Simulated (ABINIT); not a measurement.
Geometry relaxation of Si (part 2 of 2)

Continued. System: Si (Fd-3m, 2 atoms in the cell). Method: Kohn-Sham DFT of a periodic cell, LDA, PseudoDojo NC SR LDA v0.4.1 standard, no spin polarisation (ABINIT 10.8.3); cutoff 435.38 eV, 6×6×6 k-mesh, fermi-dirac of 0.05 eV. The structure derives from a Materials Project entry.

Geometry of the input (Å; fractional positions):
```
0.0000  2.7219  2.7219
2.7219  0.0000  2.7219
2.7219  2.7219  0.0000
Si 0.5000  0.5000  0.5000
Si 0.7500  0.7500  0.7500
```

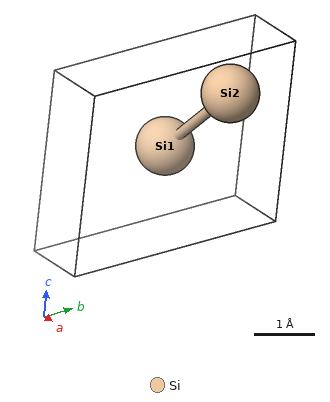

*The geometry at step 2 of the log (ball-and-stick view of the cell of the calculation, seen slightly off an axis; atoms are numbered from 1 in the order of the input).*

What the program printed, continued:
```
 Cartesian coordinates (xcart) [bohr]
  5.13082966555462E+00  5.13082966555462E+00  5.13082966555462E+00
  7.69624449833193E+00  7.69624449833194E+00  7.69624449833194E+00
 Reduced coordinates (xred)
  5.00000000000000E-01  5.00000000000000E-01  5.00000000000000E-01
  7.50000000000000E-01  7.50000000000000E-01  7.50000000000000E-01
 Cartesian forces (fcart) [Ha/bohr]; max,rms= 0.00000E+00 0.00000E+00 (free atoms)
 -0.00000000000000E+00 -0.00000000000000E+00 -0.00000000000000E+00
 -0.00000000000000E+00 -0.00000000000000E+00 -0.00000000000000E+00
 Gradient of E wrt nuclear positions in reduced coordinates (gred)
  0.00000000000000E+00  0.00000000000000E+00  0.00000000000000E+00
  0.00000000000000E+00  0.00000000000000E+00  0.00000000000000E+00
 Scale of Primitive Cell (acell) [bohr]
  7.25608889925356E+00  7.25608889925356E+00  7.25608889925356E+00
 Real space primitive translations (rprimd) [bohr]
  0.00000000000000E+00  5.13082966555462E+00  5.13082966555462E+00
  5.13082966555462E+00  0.00000000000000E+00  5.13082966555462E+00
  5.13082966555462E+00  5.13082966555462E+00  0.00000000000000E+00
 Unitary Cell Volume (ucvol) [Bohr^3]=  2.70142420541006E+02
 Angles (23,13,12)= [degrees]
  6.00000000000000E+01  6.00000000000000E+01  6.00000000000000E+01
 Lengths [Bohr]
  7.25608889925356E+00  7.25608889925356E+00  7.25608889925356E+00
 Stress tensor in cartesian coordinates (strten) [Ha/bohr^3]
  6.03768967700489E-05  0.00000000000000E+00  0.00000000000000E+00
  0.00000000000000E+00  6.03768967700489E-05  0.00000000000000E+00
  0.00000000000000E+00  0.00000000000000E+00  6.03768967700482E-05
 Total energy (etotal) [Ha]= -8.52425210412101E+00

 Difference of energy with previous step (new-old):
           Absolute (Ha)=-1.44046E-04
           Relative     =-1.68985E-05

--- Iteration: ( 3/50) Internal Cycle: (1/1)
--------------------------------------------------------------------------------

---SELF-CONSISTENT-FIELD CONVERGENCE--------------------------------------------

--- !BeginCycle
iteration_state: {dtset: 1, itime: 3, icycle: 1, }
solver: {iscf: 7, nstep: 80, nline: 4, wfoptalg: 0, }
tolerances: {tolvrs: 1.00E-12, }
...

     iter   Etot(hartree)      deltaE(h)  residm     vres2
 ETOT  1  -8.5243628649619    -8.524E+00 1.376E-02 2.231E-01
 ETOT  2  -8.5244076330622    -4.477E-05 1.316E-07 1.113E-02
 ETOT  3  -8.5244093116262    -1.679E-06 2.320E-07 1.195E-04
 ETOT  4  -8.5244093223978    -1.077E-08 3.918E-07 1.181E-07
 ETOT  5  -8.5244093224081    -1.031E-11 2.066E-08 2.822E-10
 ETOT  6  -8.5244093224083    -1.386E-13 6.240E-08 2.929E-12
 ETOT  7  -8.5244093224081     1.652E-13 1.134E-08 1.447E-14

 At SCF step    7       vres2   =  1.45E-14 < tolvrs=  1.00E-12 =>converged.

 Cartesian components of stress tensor (hartree/bohr^3)
  sigma(1 1)= -2.25290902E-06  sigma(3 2)=  0.00000000E+00
  sigma(2 2)= -2.25290902E-06  sigma(3 1)=  0.00000000E+00
  sigma(3 3)= -2.25290902E-06  sigma(2 1)=  0.00000000E+00

--- !ResultsGS
iteration_state: {dtset: 1, itime: 3, icycle: 1, }
comment   : Summary of ground state results
lattice_vectors:
- [  0.0000000,   5.0969800,   5.0969800, ]
- [  5.0969800,   0.0000000,   5.0969800, ]
- [  5.0969800,   5.0969800,   0.0000000, ]
lattice_lengths: [   7.20822,    7.20822,    7.20822, ]
lattice_angles: [ 60.000,  60.000,  60.000, ] # degrees, (23, 13, 12)
lattice_volume:   2.6483098E+02
convergence: {deltae:  1.652E-13, res2:  1.447E-14, residm:  1.134E-08, diffor: null, }
etotal    :  -8.52440932E+00
entropy   :   0.00000000E+00
fermie    :   1.89039611E-01
cartesian_stress_tensor: # hartree/bohr^3
- [ -2.25290902E-06,   0.00000000E+00,   0.00000000E+00, ]
- [  0.00000000E+00,  -2.25290902E-06,   0.00000000E+00, ]
- [  0.00000000E+00,   0.00000000E+00,  -2.25290902E-06, ]
pressure_GPa:   6.6283E-02
xred      :
- [  5.0000E-01,   5.0000E-01,   5.0000E-01, Si]
- [  7.5000E-01,   7.5000E-01,   7.5000E-01, Si]
cartesian_forces: # hartree/bohr
- [ -0.00000000E+00,  -0.00000000E+00,  -0.00000000E+00, ]
- [ -0.00000000E+00,  -0.00000000E+00,  -0.00000000E+00, ]
force_length_stats: {min:   0.00000000E+00, max:   0.00000000E+00, mean:   0.00000000E+00, }
...

 Integrated electronic density in atomic spheres:
 ------------------------------------------------
 Atom  Sphere_radius  Integrated_density
    1        2.00000          1.83289526
    2        2.00000          1.79927509

---OUTPUT-----------------------------------------------------------------------

 Cartesian coordinates (xcart) [bohr]
  5.09698002055891E+00  5.09698002055891E+00  5.09698002055891E+00
  7.64547003083837E+00  7.64547003083837E+00  7.64547003083837E+00
 Reduced coordinates (xred)
  5.00000000000000E-01  5.00000000000000E-01  5.00000000000000E-01
  7.50000000000000E-01  7.50000000000000E-01  7.50000000000000E-01
 Cartesian forces (fcart) [Ha/bohr]; max,rms= 0.00000E+00 0.00000E+00 (free atoms)
 -0.00000000000000E+00 -0.00000000000000E+00 -0.00000000000000E+00
 -0.00000000000000E+00 -0.00000000000000E+00 -0.00000000000000E+00
 Gradient of E wrt nuclear positions in reduced coordinates (gred)
  0.00000000000000E+00  0.00000000000000E+00  0.00000000000000E+00
  0.00000000000000E+00  0.00000000000000E+00  0.00000000000000E+00
 Scale of Primitive Cell (acell) [bohr]
  7.20821827221911E+00  7.20821827221911E+00  7.20821827221911E+00
 Real space primitive translations (rprimd) [bohr]
  0.00000000000000E+00  5.09698002055891E+00  5.09698002055891E+00
  5.09698002055891E+00  0.00000000000000E+00  5.09698002055891E+00
  5.09698002055891E+00  5.09698002055891E+00  0.00000000000000E+00
 Unitary Cell Volume (ucvol) [Bohr^3]=  2.64830981033778E+02
 Angles (23,13,12)= [degrees]
  6.00000000000000E+01  6.00000000000000E+01  6.00000000000000E+01
 Lengths [Bohr]
  7.20821827221911E+00  7.20821827221911E+00  7.20821827221911E+00
 Stress tensor in cartesian coordinates (strten) [Ha/bohr^3]
 -2.25290902123383E-06  0.00000000000000E+00  0.00000000000000E+00
  0.00000000000000E+00 -2.25290902123340E-06  0.00000000000000E+00
  0.00000000000000E+00  0.00000000000000E+00 -2.25290902123405E-06
 Total energy (etotal) [Ha]= -8.52440932240809E+00

 Difference of energy with previous step (new-old):
           Absolute (Ha)=-1.57218E-04
           Relative     =-1.84435E-05

--- Iteration: ( 4/50) Internal Cycle: (1/1)
--------------------------------------------------------------------------------

---SELF-CONSISTENT-FIELD CONVERGENCE--------------------------------------------

--- !BeginCycle
iteration_state: {dtset: 1, itime: 4, icycle: 1, }
solver: {iscf: 7, nstep: 80, nline: 4, wfoptalg: 0, }
tolerances: {tolvrs: 1.00E-12, }
...

     iter   Etot(hartree)      deltaE(h)  residm     vres2
 ETOT  1  -8.5244094684573    -8.524E+00 2.927E-08 2.804E-04
 ETOT  2  -8.5244095249393    -5.648E-08 2.854E-08 1.388E-05
 ETOT  3  -8.5244095270300    -2.091E-09 4.775E-09 1.523E-07
 ETOT  4  -8.5244095270439    -1.394E-11 1.994E-08 1.461E-10
 ETOT  5  -8.5244095270439     1.776E-14 3.048E-09 3.024E-13

 At SCF step    5       vres2   =  3.02E-13 < tolvrs=  1.00E-12 =>converged.

 Cartesian components of stress tensor (hartree/bohr^3)
  sigma(1 1)=  5.42132846E-08  sigma(3 2)=  0.00000000E+00
  sigma(2 2)=  5.42132846E-08  sigma(3 1)=  0.00000000E+00
  sigma(3 3)=  5.42132846E-08  sigma(2 1)=  0.00000000E+00

--- !ResultsGS
iteration_state: {dtset: 1, itime: 4, icycle: 1, }
comment   : Summary of ground state results
lattice_vectors:
- [  0.0000000,   5.0981746,   5.0981746, ]
- [  5.0981746,   0.0000000,   5.0981746, ]
- [  5.0981746,   5.0981746,   0.0000000, ]
lattice_lengths: [   7.20991,    7.20991,    7.20991, ]
lattice_angles: [ 60.000,  60.000,  60.000, ] # degrees, (23, 13, 12)
lattice_volume:   2.6501722E+02
convergence: {deltae:  1.776E-14, res2:  3.024E-13, residm:  3.048E-09, diffor: null, }
etotal    :  -8.52440953E+00
entropy   :   0.00000000E+00
fermie    :   1.88823924E-01
cartesian_stress_tensor: # hartree/bohr^3
- [  5.42132846E-08,   0.00000000E+00,   0.00000000E+00, ]
- [  0.00000000E+00,   5.42132846E-08,   0.00000000E+00, ]
- [  0.00000000E+00,   0.00000000E+00,   5.42132846E-08, ]
pressure_GPa:  -1.5950E-03
xred      :
- [  5.0000E-01,   5.0000E-01,   5.0000E-01, Si]
- [  7.5000E-01,   7.5000E-01,   7.5000E-01, Si]
cartesian_forces: # hartree/bohr
- [ -0.00000000E+00,  -0.00000000E+00,  -0.00000000E+00, ]
- [ -0.00000000E+00,  -0.00000000E+00,  -0.00000000E+00, ]
force_length_stats: {min:   0.00000000E+00, max:   0.00000000E+00, mean:   0.00000000E+00, }
...

 Integrated electronic density in atomic spheres:
 ------------------------------------------------
 Atom  Sphere_radius  Integrated_density
    1        2.00000          1.83349469
    2        2.00000          1.79987483

---OUTPUT-----------------------------------------------------------------------

 Cartesian coordinates (xcart) [bohr]
  5.09817455858579E+00  5.09817455858579E+00  5.09817455858579E+00
  7.64726183787868E+00  7.64726183787868E+00  7.64726183787868E+00
 Reduced coordinates (xred)
  5.00000000000000E-01  5.00000000000000E-01  5.00000000000000E-01
  7.50000000000000E-01  7.50000000000000E-01  7.50000000000000E-01
 Cartesian forces (fcart) [Ha/bohr]; max,rms= 0.00000E+00 0.00000E+00 (free atoms)
 -0.00000000000000E+00 -0.00000000000000E+00 -0.00000000000000E+00
 -0.00000000000000E+00 -0.00000000000000E+00 -0.00000000000000E+00
 Gradient of E wrt nuclear positions in reduced coordinates (gred)
  0.00000000000000E+00  0.00000000000000E+00  0.00000000000000E+00
  0.00000000000000E+00  0.00000000000000E+00  0.00000000000000E+00
 Scale of Primitive Cell (acell) [bohr]
  7.20990760409749E+00  7.20990760409749E+00  7.20990760409749E+00
 Real space primitive translations (rprimd) [bohr]
  0.00000000000000E+00  5.09817455858579E+00  5.09817455858579E+00
  5.09817455858579E+00  0.00000000000000E+00  5.09817455858579E+00
  5.09817455858579E+00  5.09817455858579E+00  0.00000000000000E+00
 Unitary Cell Volume (ucvol) [Bohr^3]=  2.65017223567165E+02
 Angles (23,13,12)= [degrees]
  6.00000000000000E+01  6.00000000000000E+01  6.00000000000000E+01
 Lengths [Bohr]
  7.20990760409749E+00  7.20990760409749E+00  7.20990760409749E+00
 Stress tensor in cartesian coordinates (strten) [Ha/bohr^3]
  5.42132846394986E-08  0.00000000000000E+00  0.00000000000000E+00
  0.00000000000000E+00  5.42132846388481E-08  0.00000000000000E+00
  0.00000000000000E+00  0.00000000000000E+00  5.42132846392818E-08
 Total energy (etotal) [Ha]= -8.52440952704390E+00

 Difference of energy with previous step (new-old):
           Absolute (Ha)=-2.04636E-07
           Relative     =-2.40059E-08

 At Broyd/MD step   4, gradients are converged :
  max grad (force/stress) = 5.4213E-06 < tolmxf= 2.0000E-05 ha/bohr (free atoms)

================================================================================

 ----iterations are completed or convergence reached----

 Mean square residual over all n,k,spin=   23.894E-12; max=  30.484E-10
 reduced coordinates (array xred) for    2 atoms
       0.500000000000      0.500000000000      0.500000000000
       0.750000000000      0.750000000000      0.750000000000
 rms dE/dt=  0.0000E+00; max dE/dt=  0.0000E+00; dE/dt below (all hartree)
    1       0.000000000000      0.000000000000      0.000000000000
    2       0.000000000000      0.000000000000      0.000000000000

 cartesian coordinates (angstrom) at end:
    1      2.69783779177882     2.69783779177882     2.69783779177882
    2      4.04675668766822     4.04675668766822     4.04675668766822

 cartesian forces (hartree/bohr) at end:
    1     -0.00000000000000    -0.00000000000000    -0.00000000000000
    2     -0.00000000000000    -0.00000000000000    -0.00000000000000
 frms,max,avg= 0.0000000E+00 0.0000000E+00   0.000E+00  0.000E+00  0.000E+00 h/b

 cartesian forces (eV/Angstrom) at end:
    1     -0.00000000000000    -0.00000000000000    -0.00000000000000
    2     -0.00000000000000    -0.00000000000000    -0.00000000000000
 frms,max,avg= 0.0000000E+00 0.0000000E+00   0.000E+00  0.000E+00  0.000E+00 e/A
 length scales=  7.209907604097  7.209907604097  7.209907604097 bohr
              =  3.815318794216  3.815318794216  3.815318794216 angstroms
 Fermi (or HOMO) energy (hartree) =   0.18882   Average Vxc (hartree)=  -0.34962
 Eigenvalues (hartree) for nkpt=  16  k points:
 kpt#   1, nband=  8, wtk=  0.00463, kpt=  0.0000  0.0000  0.0000 (reduced coord)
  -0.26530    0.17923    0.17923    0.17923    0.27258    0.27258    0.27258    0.30384
      occupation numbers for kpt#   1
   2.00000    1.98925    1.98925    1.98925    0.00000    0.00000    0.00000    0.00000
 prteigrs : prtvol=0 or 1, do not print more k-points.

--- !EnergyTerms
iteration_state     : {dtset: 1, itime: 4, icycle: 1, }
comment             : Components of total free energy in Hartree
kinetic             :  3.10699476978640E+00
hartree             :  5.41587882384383E-01
xc                  : -3.11094131223827E+00
Ewald energy        : -8.45290483052602E+00
psp_core            :  4.02693197948625E-01
local_psp           : -2.32919014232229E+00
non_local_psp       :  1.31735469683881E+00
internal            : -8.52440573812837E+00
'-kT*entropy'       : -3.78891553587368E-06
total_energy        : -8.52440952704390E+00
total_energy_eV     : -2.31961000159312E+02
band_energy         : -7.33252473077132E-02
...

 Cartesian components of stress tensor (hartree/bohr^3)
  sigma(1 1)=  5.42132846E-08  sigma(3 2)=  0.00000000E+00
  sigma(2 2)=  5.42132846E-08  sigma(3 1)=  0.00000000E+00
  sigma(3 3)=  5.42132846E-08  sigma(2 1)=  0.00000000E+00

-Cartesian components of stress tensor (GPa)         [Pressure= -1.5950E-03 GPa]
- sigma(1 1)=  1.59500990E-03  sigma(3 2)=  0.00000000E+00
- sigma(2 2)=  1.59500990E-03  sigma(3 1)=  0.00000000E+00
- sigma(3 3)=  1.59500990E-03  sigma(2 1)=  0.00000000E+00

== END DATASET(S) ==============================================================
================================================================================

 -outvars: echo values of variables after computation  --------
            acell      7.2099076041E+00  7.2099076041E+00  7.2099076041E+00 Bohr
           etotal     -8.5244095270E+00
            fcart     -0.0000000000E+00 -0.0000000000E+00 -0.0000000000E+00
                      -0.0000000000E+00 -0.0000000000E+00 -0.0000000000E+00
            rprim      0.0000000000E+00  7.0710678119E-01  7.0710678119E-01
                       7.0710678119E-01  0.0000000000E+00  7.0710678119E-01
                       7.0710678119E-01  7.0710678119E-01  0.0000000000E+00
           strten      5.4213284639E-08  5.4213284639E-08  5.4213284639E-08
                       0.0000000000E+00  0.0000000000E+00  0.0000000000E+00
           xangst      2.6978377918E+00  2.6978377918E+00  2.6978377918E+00
                       4.0467566877E+00  4.0467566877E+00  4.0467566877E+00
             xred      5.0000000000E-01  5.0000000000E-01  5.0000000000E-01
                       7.5000000000E-01  7.5000000000E-01  7.5000000000E-01
 Calculation completed.
```

Trajectory as extended XYZ (Å, eV, eV/Å), 4 frames, from step=0 to step=3:
```
2
Lattice="0.0000 2.7219 2.7219 2.7219 0.0000 2.7219 2.7219 2.7219 0.0000" Properties=species:S:1:pos:R:3:forces:R:3 step=0 energy=-231.95280
Si    2.7219    2.7219    2.7219    0.0000   0.0000   0.0000
Si    4.0828    4.0828    4.0828    0.0000   0.0000   0.0000
2
Lattice="0.0000 2.7151 2.7151 2.7151 0.0000 2.7151 2.7151 2.7151 0.0000" Properties=species:S:1:pos:R:3:forces:R:3 step=1 energy=-231.95672
Si    2.7151    2.7151    2.7151    0.0000   0.0000   0.0000
Si    4.0727    4.0727    4.0727    0.0000   0.0000   0.0000
2
Lattice="0.0000 2.6972 2.6972 2.6972 0.0000 2.6972 2.6972 2.6972 0.0000" Properties=species:S:1:pos:R:3:forces:R:3 step=2 energy=-231.96099
Si    2.6972    2.6972    2.6972    0.0000   0.0000   0.0000
Si    4.0458    4.0458    4.0458    0.0000   0.0000   0.0000
2
Lattice="0.0000 2.6978 2.6978 2.6978 0.0000 2.6978 2.6978 2.6978 0.0000" Properties=species:S:1:pos:R:3:forces:R:3 step=3 energy=-231.96100
Si    2.6978    2.6978    2.6978    0.0000   0.0000   0.0000
Si    4.0468    4.0468    4.0468    0.0000   0.0000   0.0000
```

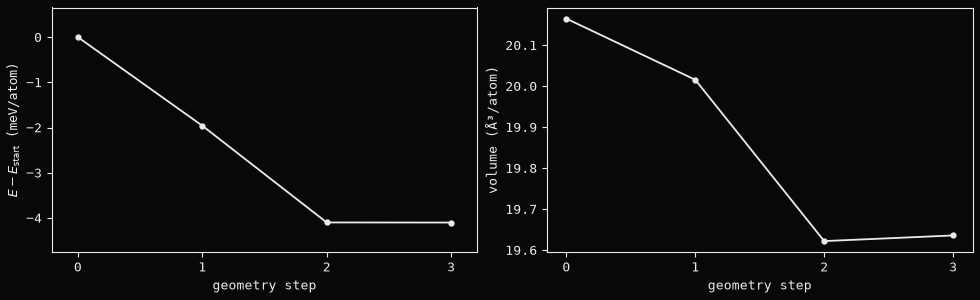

*Progress of the relaxation, step by step (steps are counted from 0).*

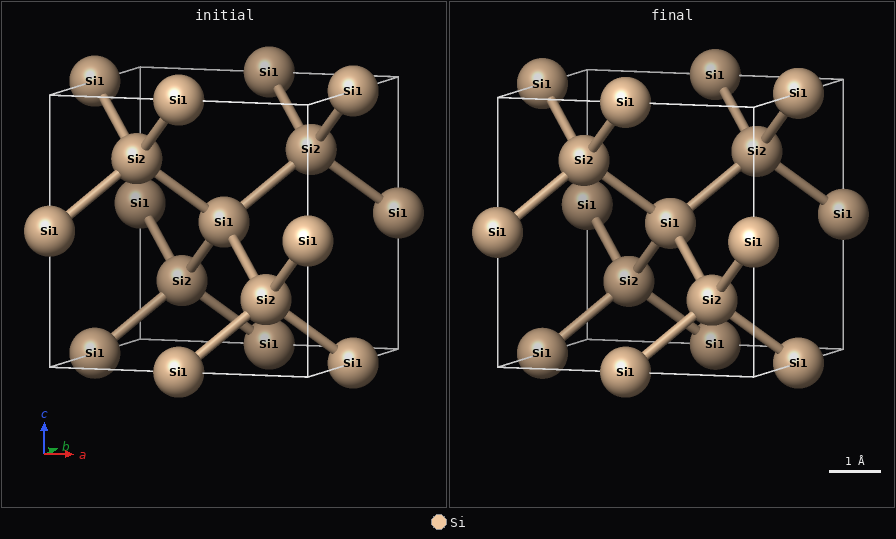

*Before (left) and after (right) the relaxation, at one scale (ball-and-stick view of the cell 4 times as large as that of the calculation, set on its symmetry axes, seen slightly off an axis).*

No atom moves by more than 0.005 Å relative to the cell. Cell: a = b = c 5.444 → 5.396 Å (−0.9 %). Volume −2.6 %. Among the contacts that change: Si1–Si2 2.357 → 2.336 Å. The space group stays Fd-3m (No. 227). The energy falls by 4.1 meV per atom in 3 geometry steps. All forces vanish by symmetry, so only the cell relaxes. (Atoms are counted from 1 in the order of the input.)

Results in brief:

| quantity | value |
| --- | --- |
| outcome | converged |
| space group (tolerance 0.01 Å) | Fd-3m (227) |
| electrons treated | 8 |
| free energy | −231.9610 eV |
| Fermi energy | 5.138 eV |
| gap on the k-point mesh | 0.58 eV |
| pressure | 0.00 GPa |
| final volume | 39.27 Å³ |
| largest force (length of the vector) at the end | under 0.001 eV/Å |
| final cell | a = 3.815 Å, b = 3.815 Å, c = 3.815 Å, α = 60.00°, β = 60.00°, γ = 60.00° |

Hardware: one thread of Intel Xeon Platinum 8259CL (Skylake/Cascade Lake). The host was shared with other jobs.
